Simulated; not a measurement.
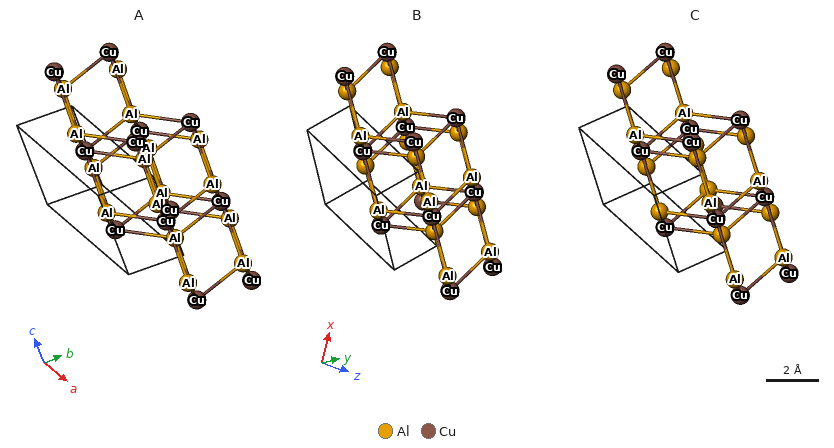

Crystalline Al2Cu (Fm-3m): the cell is strained along z alone, with the atoms kept at their fractional coordinates. x, y and z are the Cartesian axes of the input. Style: ball-and-stick. Shown: the cell of the calculation, repeated 2 × 2 × 2 with one cell outlined, slightly off an axis.

All numbers below come from DFT PBEsol, scalar-relativistic, plane waves, PAW. (plane-wave cutoff 420 eV; k-point mesh 16 × 16 × 16; occupations gaussian; smearing width 0.15 eV; no spin polarisation). Energies (free energies at the smearing named) are counted from the relaxed crystal.

**Rank the frames from lowest to highest energy.**

Lowest first: C (the strain 0.00, 0.0 meV/atom), A (the strain 0.10, 66.6 meV/atom), B (the strain −0.10, 111.6 meV/atom). Over the whole scan: of the computed points the lowest is at the strain 0.00, 0.0 meV/atom. The distortion takes the space group from Fm-3m to I4/mmm. At the strain −0.10 the cell of the drawing goes a 4.049 → 3.852 Å, b 4.049 → 3.852 Å, c 4.049 → 3.852 Å, α 120.0° → 116.6°, β 120.0° → 116.6°, γ 90.0° → 96.0°.

Timing: 10 of the runs behind this (PBEsol single point; inputs of 3 atoms) took 3.7 to 5.9 s of wall time each (median 3.9 s), on one thread of AMD EPYC 9R45 (Zen 5). Launch command: `dft run input.yaml --threads 1 --pin off --max-ram 2560MiB --backend cpu --events-out ev --progress --plain --runs-dir out`. The hosts were shared, and the program was a development build.
